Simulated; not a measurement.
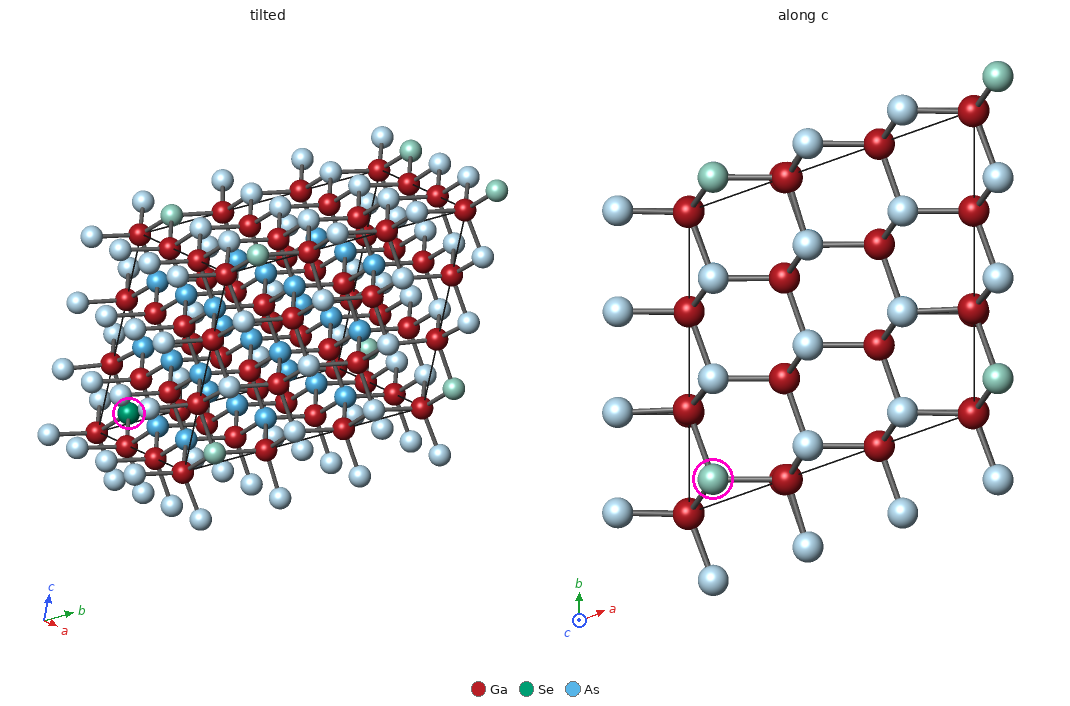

Ball-and-stick model, viewed slightly off an axis and along the c axis. The lines enclose the simulation cell; boundary atoms appear with their images. Atoms just outside the outline that bond to atoms inside are added, in fainter colours.

The composition is Ga₂₇As₂₆Se.

### Describe the environment of the As atoms.

Four Ga in a tetrahedral arrangement.

### One atom is circled. What is it, and what surrounds it?

It is the only selenium atom in the cell, bonded to four Ga in a tetrahedral arrangement.

### Is the bonded network molecular, chain-like, layered or three-dimensional?

The bonds build a three-dimensional framework.

### What coordination do the elements have?

With the bonds drawn, the coordination numbers are Ga 4.

Provenance: a structure as deposited in the Crystallography Open Database, repeated into a supercell with a point defect put in. The atoms were relaxed in a fixed cell with DFT, PBE, plane-wave PAW, scalar-relativistic, frozen cores.

The run behind this (54 atoms in its input) needed 3.3 min of wall time on 4 threads of Intel Xeon 6975P-C (Granite Rapids), with a peak memory of 5.5 GiB. The host was shared, and the program was a development build.
